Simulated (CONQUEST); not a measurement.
# Run report: MgTl, molecular dynamics (part 2 of 3)

MgTl (Pmmm, 2 atoms in the cell); Kohn-Sham DFT of a periodic cell, PBE, PseudoDojo NC PBE, no spin polarisation (CONQUEST 1.3); 5×5×5 k-mesh, fermi-dirac of 0.1 eV. The structure derives from an entry of the Crystallography Open Database. It belongs to a series of runs on one base structure; here: edges of the box strained at random at fixed volume.

Geometry of the input (Å; fractional positions):
```
3.5572  0.0000  0.0000
0.0000  3.6360  0.0000
0.0000  0.0000  3.6921
Tl 0.5000  0.5000  0.5000
Mg 0.0000  0.0000  0.0000
```

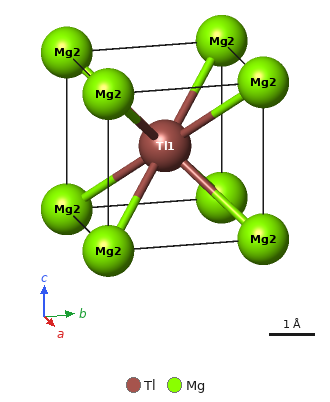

*The structure as given in the input (ball-and-stick view of the cell of the calculation, seen slightly off an axis; atoms are numbered from 1 in the order of the input).*

Output, continued:
```
    md_run: iteration     8
    integrate_pt: first call
    update_pos_and_box: starting

    Screened ion int: energy:     -90.674220376742 Ha

          Harris-Foulkes Energy            :      -120.181166741047903 Ha
          Free Energy (E-TS)               :      -120.181739166391012 Ha
      PulayMixSC: reached SCF residual of  0.52611E-05 after      1 iterations
      | Number of electrons      =        23.000000
      | GS Energy as E-(1/2)TS   =      -120.181452953719457 Ha
      | Free Energy as E-TS      =      -120.181739166391012 Ha
      |* Harris-Foulkes energy   =      -120.181166741047903 Ha
      |* DFT total energy        =      -120.181166703120482 Ha

      force: Maximum force :        0.00790922(Ha/a0) on atom         2 in z direction
      force: Force Residual:        0.00795388 Ha/a0
      force: Total stress:         -3.57491773    -3.89137096    -3.68822982 GPa
      force: Average pressure:      3.71817284 GPa

      get_E_and_F: Change in energy during last step of electronic optimisation: -0.12018E+03
    integrate_pt: second call

    MD step:      8 KE:         0.00450310 Ha IntEnergy:        -120.18116674 Ha TotalEnergy:        -120.17666365 Ha
    Ionic temperature       :    473.99532980 K
    Maximum force:               0.00790922 Ha/a0
    Force Residual:              0.00795388 Ha/a0
    Energy change:              -0.00010435 Ha
    Conserved quantity H'   :   -120.16828481 Ha
    Components of conserved quantity
    Kinetic energy          :      0.00450310 Ha
    Potential energy        :   -120.18116674 Ha
    Nose-Hoover energy      :      0.00893334 Ha

      Simulation cell dimensions:     6.7220 a0 x     6.8711 a0 x     6.9771 a0

      Atomic coordinates (a0)
         Atom         X         Y         Z  Species
            1    3.3551    3.4224    3.4984        1
            2    0.0511    0.1131    6.8907        2
    get_T_and_KE: KE:     0.004236 Ha
    get_T_and_KE: T:    445.861227 K
    get_P_and_stress:  P:     3.975986 GPa
    get_P_and_stress: PV:     0.000000 Ha
    write_md_data: starting

    md_run: iteration     9
    integrate_pt: first call
    update_pos_and_box: starting

    Screened ion int: energy:     -90.673601304581 Ha

          Harris-Foulkes Energy            :      -120.181155793204326 Ha
          Free Energy (E-TS)               :      -120.181727776253410 Ha
      PulayMixSC: reached SCF residual of  0.50686E-05 after      1 iterations
      | Number of electrons      =        23.000000
      | GS Energy as E-(1/2)TS   =      -120.181441784728875 Ha
      | Free Energy as E-TS      =      -120.181727776253410 Ha
      |* Harris-Foulkes energy   =      -120.181155793204326 Ha
      |* DFT total energy        =      -120.181155749934064 Ha

      force: Maximum force :        0.00992329(Ha/a0) on atom         2 in y direction
      force: Force Residual:        0.00843702 Ha/a0
      force: Total stress:         -3.72952837    -3.83992220    -3.84277154 GPa
      force: Average pressure:      3.80407404 GPa

      get_E_and_F: Change in energy during last step of electronic optimisation: -0.12018E+03
    integrate_pt: second call

    MD step:      9 KE:         0.00397728 Ha IntEnergy:        -120.18115579 Ha TotalEnergy:        -120.17717851 Ha
    Ionic temperature       :    418.64798608 K
    Maximum force:               0.00992329 Ha/a0
    Force Residual:              0.00843702 Ha/a0
    Energy change:               0.00001095 Ha
    Conserved quantity H'   :   -120.16824517 Ha
    Components of conserved quantity
    Kinetic energy          :      0.00397728 Ha
    Potential energy        :   -120.18115579 Ha
    Nose-Hoover energy      :      0.00939781 Ha

      Simulation cell dimensions:     6.7220 a0 x     6.8711 a0 x     6.9771 a0

      Atomic coordinates (a0)
         Atom         X         Y         Z  Species
            1    3.3545    3.4210    3.4996        1
            2    0.0569    0.1249    6.8805        2
    get_T_and_KE: KE:     0.003759 Ha
    get_T_and_KE: T:    395.724358 K
    get_P_and_stress:  P:     4.032896 GPa
    get_P_and_stress: PV:     0.000000 Ha
    write_md_data: starting

    md_run: iteration    10
    integrate_pt: first call
    update_pos_and_box: starting

    Screened ion int: energy:     -90.672961213321 Ha

          Harris-Foulkes Energy            :      -120.181062354539336 Ha
          Free Energy (E-TS)               :      -120.181633900688468 Ha
      PulayMixSC: reached SCF residual of  0.47059E-05 after      1 iterations
      | Number of electrons      =        23.000000
      | GS Energy as E-(1/2)TS   =      -120.181348127613902 Ha
      | Free Energy as E-TS      =      -120.181633900688468 Ha
      |* Harris-Foulkes energy   =      -120.181062354539336 Ha
      |* DFT total energy        =      -120.181062323466406 Ha

      force: Maximum force :        0.01277063(Ha/a0) on atom         2 in y direction
      force: Force Residual:        0.01008318 Ha/a0
      force: Total stress:         -3.85062965    -3.69913642    -3.91700347 GPa
      force: Average pressure:      3.82225651 GPa

      get_E_and_F: Change in energy during last step of electronic optimisation: -0.12018E+03
    integrate_pt: second call

    MD step:     10 KE:         0.00346389 Ha IntEnergy:        -120.18106235 Ha TotalEnergy:        -120.17759846 Ha
    Ionic temperature       :    364.60900588 K
    Maximum force:               0.01277063 Ha/a0
    Force Residual:              0.01008318 Ha/a0
    Energy change:               0.00009344 Ha
    Conserved quantity H'   :   -120.16820065 Ha
    Components of conserved quantity
    Kinetic energy          :      0.00346389 Ha
    Potential energy        :   -120.18106235 Ha
    Nose-Hoover energy      :      0.00977701 Ha

      Simulation cell dimensions:     6.7220 a0 x     6.8711 a0 x     6.9771 a0

      Atomic coordinates (a0)
         Atom         X         Y         Z  Species
            1    3.3538    3.4197    3.5008        1
            2    0.0625    0.1357    6.8707        2
    get_T_and_KE: KE:     0.003291 Ha
    get_T_and_KE: T:    346.458740 K
    get_P_and_stress:  P:     4.022591 GPa
    get_P_and_stress: PV:     0.000000 Ha
    write_md_data: starting

    md_run: iteration    11
    integrate_pt: first call
    update_pos_and_box: starting

    Screened ion int: energy:     -90.672312961453 Ha

          Harris-Foulkes Energy            :      -120.180909925147830 Ha
          Free Energy (E-TS)               :      -120.181481030115037 Ha
      PulayMixSC: reached SCF residual of  0.44445E-05 after      1 iterations
      | Number of electrons      =        23.000000
      | GS Energy as E-(1/2)TS   =      -120.181195477631434 Ha
      | Free Energy as E-TS      =      -120.181481030115037 Ha
      |* Harris-Foulkes energy   =      -120.180909925147830 Ha
      |* DFT total energy        =      -120.180909892826705 Ha

      force: Maximum force :        0.01464385(Ha/a0) on atom         2 in y direction
      force: Force Residual:        0.01233758 Ha/a0
      force: Total stress:         -3.96721032    -3.52879496    -3.93053475 GPa
      force: Average pressure:      3.80884668 GPa

      get_E_and_F: Change in energy during last step of electronic optimisation: -0.12018E+03
    integrate_pt: second call

    MD step:     11 KE:         0.00297893 Ha IntEnergy:        -120.18090993 Ha TotalEnergy:        -120.17793100 Ha
    Ionic temperature       :    313.56157308 K
    Maximum force:               0.01464385 Ha/a0
    Force Residual:              0.01233758 Ha/a0
    Energy change:               0.00015243 Ha
    Conserved quantity H'   :   -120.16815399 Ha
    Components of conserved quantity
    Kinetic energy          :      0.00297893 Ha
    Potential energy        :   -120.18090993 Ha
    Nose-Hoover energy      :      0.01007994 Ha

      Simulation cell dimensions:     6.7220 a0 x     6.8711 a0 x     6.9771 a0

      Atomic coordinates (a0)
         Atom         X         Y         Z  Species
            1    3.3532    3.4185    3.5019        1
            2    0.0679    0.1455    6.8614        2
    get_T_and_KE: KE:     0.002846 Ha
    get_T_and_KE: T:    299.564908 K
    get_P_and_stress:  P:     3.982066 GPa
    get_P_and_stress: PV:     0.000000 Ha
    write_md_data: starting

    md_run: iteration    12
    integrate_pt: first call
    update_pos_and_box: starting

    Screened ion int: energy:     -90.671668322928 Ha

          Harris-Foulkes Energy            :      -120.180717925517172 Ha
          Free Energy (E-TS)               :      -120.181288606840909 Ha
      PulayMixSC: reached SCF residual of  0.40930E-05 after      1 iterations
      | Number of electrons      =        23.000000
      | GS Energy as E-(1/2)TS   =      -120.181003266179047 Ha
      | Free Energy as E-TS      =      -120.181288606840909 Ha
      |* Harris-Foulkes energy   =      -120.180717925517172 Ha
      |* DFT total energy        =      -120.180717901639511 Ha

      force: Maximum force :        0.01578097(Ha/a0) on atom         2 in y direction
      force: Force Residual:        0.01467686 Ha/a0
      force: Total stress:         -4.08527212    -3.36690299    -3.89082873 GPa
      force: Average pressure:      3.78100128 GPa

      get_E_and_F: Change in energy during last step of electronic optimisation: -0.12018E+03
    integrate_pt: second call

    MD step:     12 KE:         0.00253102 Ha IntEnergy:        -120.18071793 Ha TotalEnergy:        -120.17818691 Ha
    Ionic temperature       :    266.41441397 K
    Maximum force:               0.01578097 Ha/a0
    Force Residual:              0.01467686 Ha/a0
    Energy change:               0.00019200 Ha
    Conserved quantity H'   :   -120.16810697 Ha
    Components of conserved quantity
    Kinetic energy          :      0.00253102 Ha
    Potential energy        :   -120.18071793 Ha
    Nose-Hoover energy      :      0.01031701 Ha

      Simulation cell dimensions:     6.7220 a0 x     6.8711 a0 x     6.9771 a0

      Atomic coordinates (a0)
         Atom         X         Y         Z  Species
            1    3.3525    3.4175    3.5029        1
            2    0.0733    0.1543    6.8528        2
    get_T_and_KE: KE:     0.002431 Ha
    get_T_and_KE: T:    255.897453 K
    get_P_and_stress:  P:     3.928970 GPa
    get_P_and_stress: PV:     0.000000 Ha
    write_md_data: starting

    md_run: iteration    13
    integrate_pt: first call
    update_pos_and_box: starting

    Screened ion int: energy:     -90.671037838316 Ha

          Harris-Foulkes Energy            :      -120.180505581985784 Ha
          Free Energy (E-TS)               :      -120.181075863499956 Ha
      PulayMixSC: reached SCF residual of  0.38131E-05 after      1 iterations
      | Number of electrons      =        23.000000
      | GS Energy as E-(1/2)TS   =      -120.180790722742870 Ha
      | Free Energy as E-TS      =      -120.181075863499956 Ha
      |* Harris-Foulkes energy   =      -120.180505581985784 Ha
      |* DFT total energy        =      -120.180505558780226 Ha

      force: Maximum force :        0.01634676(Ha/a0) on atom         2 in y direction
      force: Force Residual:        0.01682203 Ha/a0
      force: Total stress:         -4.20141122    -3.22526084    -3.81391733 GPa
      force: Average pressure:      3.74686313 GPa

      get_E_and_F: Change in energy during last step of electronic optimisation: -0.12018E+03
    integrate_pt: second call

    MD step:     13 KE:         0.00212613 Ha IntEnergy:        -120.18050558 Ha TotalEnergy:        -120.17837945 Ha
    Ionic temperature       :    223.79596340 K
    Maximum force:               0.01634676 Ha/a0
    Force Residual:              0.01682203 Ha/a0
    Energy change:               0.00021234 Ha
    Conserved quantity H'   :   -120.16806245 Ha
    Components of conserved quantity
    Kinetic energy          :      0.00212613 Ha
    Potential energy        :   -120.18050558 Ha
    Nose-Hoover energy      :      0.01049836 Ha

      Simulation cell dimensions:     6.7220 a0 x     6.8711 a0 x     6.9771 a0

      Atomic coordinates (a0)
         Atom         X         Y         Z  Species
            1    3.3519    3.4165    3.5039        1
            2    0.0786    0.1623    6.8449        2
    get_T_and_KE: KE:     0.002053 Ha
    get_T_and_KE: T:    216.104280 K
    get_P_and_stress:  P:     3.871822 GPa
    get_P_and_stress: PV:     0.000000 Ha
    write_md_data: starting

    md_run: iteration    14
    integrate_pt: first call
    update_pos_and_box: starting

    Screened ion int: energy:     -90.670430615612 Ha

          Harris-Foulkes Energy            :      -120.180288311909734 Ha
          Free Energy (E-TS)               :      -120.180858237108467 Ha
      PulayMixSC: reached SCF residual of  0.34805E-05 after      1 iterations
      | Number of electrons      =        23.000000
      | GS Energy as E-(1/2)TS   =      -120.180573274509101 Ha
      | Free Energy as E-TS      =      -120.180858237108467 Ha
      |* Harris-Foulkes energy   =      -120.180288311909734 Ha
      |* DFT total energy        =      -120.180288294516146 Ha

      force: Maximum force :        0.01888364(Ha/a0) on atom         2 in z direction
      force: Force Residual:        0.01847853 Ha/a0
      force: Total stress:         -4.30384315    -3.10100341    -3.71786205 GPa
      force: Average pressure:      3.70756954 GPa

      get_E_and_F: Change in energy during last step of electronic optimisation: -0.12018E+03
    integrate_pt: second call

    MD step:     14 KE:         0.00176812 Ha IntEnergy:        -120.18028831 Ha TotalEnergy:        -120.17852019 Ha
    Ionic temperature       :    186.11237113 K
    Maximum force:               0.01888364 Ha/a0
    Force Residual:              0.01847853 Ha/a0
    Energy change:               0.00021727 Ha
    Conserved quantity H'   :   -120.16802183 Ha
    Components of conserved quantity
    Kinetic energy          :      0.00176812 Ha
    Potential energy        :   -120.18028831 Ha
    Nose-Hoover energy      :      0.01063312 Ha

      Simulation cell dimensions:     6.7220 a0 x     6.8711 a0 x     6.9771 a0

      Atomic coordinates (a0)
         Atom         X         Y         Z  Species
            1    3.3513    3.4156    3.5047        1
            2    0.0839    0.1695    6.8379        2
    get_T_and_KE: KE:     0.001716 Ha
    get_T_and_KE: T:    180.653822 K
    get_P_and_stress:  P:     3.812030 GPa
    get_P_and_stress: PV:     0.000000 Ha
    write_md_data: starting

    md_run: iteration    15
    integrate_pt: first call
    update_pos_and_box: starting

    Screened ion int: energy:     -90.669854183410 Ha

          Harris-Foulkes Energy            :      -120.180077781776333 Ha
          Free Energy (E-TS)               :      -120.180647404548068 Ha
      PulayMixSC: reached SCF residual of  0.31900E-05 after      1 iterations
      | Number of electrons      =        23.000000
      | GS Energy as E-(1/2)TS   =      -120.180362593162201 Ha
      | Free Energy as E-TS      =      -120.180647404548068 Ha
      |* Harris-Foulkes energy   =      -120.180077781776333 Ha
      |* DFT total energy        =      -120.180077765859849 Ha

      force: Maximum force :        0.02134048(Ha/a0) on atom         2 in z direction
      force: Force Residual:        0.01960486 Ha/a0
      force: Total stress:         -4.39550473    -2.98585744    -3.61529717 GPa
      force: Average pressure:      3.66555311 GPa

      get_E_and_F: Change in energy during last step of electronic optimisation: -0.12018E+03
    integrate_pt: second call

    MD step:     15 KE:         0.00145817 Ha IntEnergy:        -120.18007778 Ha TotalEnergy:        -120.17861961 Ha
    Ionic temperature       :    153.48700046 K
    Maximum force:               0.02134048 Ha/a0
    Force Residual:              0.01960486 Ha/a0
    Energy change:               0.00021053 Ha
    Conserved quantity H'   :   -120.16798649 Ha
    Components of conserved quantity
    Kinetic energy          :      0.00145817 Ha
    Potential energy        :   -120.18007778 Ha
    Nose-Hoover energy      :      0.01072883 Ha

      Simulation cell dimensions:     6.7220 a0 x     6.8711 a0 x     6.9771 a0

      Atomic coordinates (a0)
         Atom         X         Y         Z  Species
            1    3.3507    3.4148    3.5055        1
            2    0.0893    0.1758    6.8317        2
    get_T_and_KE: KE:     0.001423 Ha
    get_T_and_KE: T:    149.753491 K
    get_P_and_stress:  P:     3.752146 GPa
    get_P_and_stress: PV:     0.000000 Ha
    write_md_data: starting

    md_run: iteration    16
    integrate_pt: first call
    update_pos_and_box: starting

    Screened ion int: energy:     -90.669314563251 Ha

          Harris-Foulkes Energy            :      -120.179881728047093 Ha
          Free Energy (E-TS)               :      -120.180451113160629 Ha
      PulayMixSC: reached SCF residual of  0.28875E-05 after      1 iterations
      | Number of electrons      =        23.000000
      | GS Energy as E-(1/2)TS   =      -120.180166420603854 Ha
      | Free Energy as E-TS      =      -120.180451113160629 Ha
      |* Harris-Foulkes energy   =      -120.179881728047093 Ha
      |* DFT total energy        =      -120.179881716011906 Ha

      force: Maximum force :        0.02305687(Ha/a0) on atom         2 in z direction
      force: Force Residual:        0.02024219 Ha/a0
      force: Total stress:         -4.46192744    -2.89979110    -3.51365066 GPa
      force: Average pressure:      3.62512307 GPa

      get_E_and_F: Change in energy during last step of electronic optimisation: -0.12018E+03
    integrate_pt: second call

    MD step:     16 KE:         0.00119422 Ha IntEnergy:        -120.17988173 Ha TotalEnergy:        -120.17868750 Ha
    Ionic temperature       :    125.70390633 K
    Maximum force:               0.02305687 Ha/a0
    Force Residual:              0.02024219 Ha/a0
    Energy change:               0.00019605 Ha
    Conserved quantity H'   :   -120.16795867 Ha
    Components of conserved quantity
    Kinetic energy          :      0.00119422 Ha
    Potential energy        :   -120.17988173 Ha
    Nose-Hoover energy      :      0.01079145 Ha

      Simulation cell dimensions:     6.7220 a0 x     6.8711 a0 x     6.9771 a0

      Atomic coordinates (a0)
         Atom         X         Y         Z  Species
            1    3.3501    3.4141    3.5062        1
            2    0.0946    0.1815    6.8264        2
    get_T_and_KE: KE:     0.001171 Ha
    get_T_and_KE: T:    123.278421 K
    get_P_and_stress:  P:     3.696407 GPa
    get_P_and_stress: PV:     0.000000 Ha
    write_md_data: starting

    md_run: iteration    17
    integrate_pt: first call
    update_pos_and_box: starting

    Screened ion int: energy:     -90.668816491374 Ha

          Harris-Foulkes Energy            :      -120.179702481573230 Ha
          Free Energy (E-TS)               :      -120.180271695954985 Ha
      PulayMixSC: reached SCF residual of  0.26132E-05 after      1 iterations
      | Number of electrons      =        23.000000
      | GS Energy as E-(1/2)TS   =      -120.179987088764108 Ha
      | Free Energy as E-TS      =      -120.180271695954985 Ha
      |* Harris-Foulkes energy   =      -120.179702481573230 Ha
      |* DFT total energy        =      -120.179702471056942 Ha

      force: Maximum force :        0.02423885(Ha/a0) on atom         2 in z direction
      force: Force Residual:        0.02062273 Ha/a0
      force: Total stress:         -4.52885386    -2.84541892    -3.43170137 GPa
      force: Average pressure:      3.60199138 GPa

      get_E_and_F: Change in energy during last step of electronic optimisation: -0.12018E+03
    integrate_pt: second call
```

The PBE dynamics run behind this took 2.3 min of wall time on one thread of Intel Xeon 6975P-C (Granite Rapids). The command was `OMP_NUM_THREADS=1 Conquest`. The host was shared with other jobs, which can slow a run.
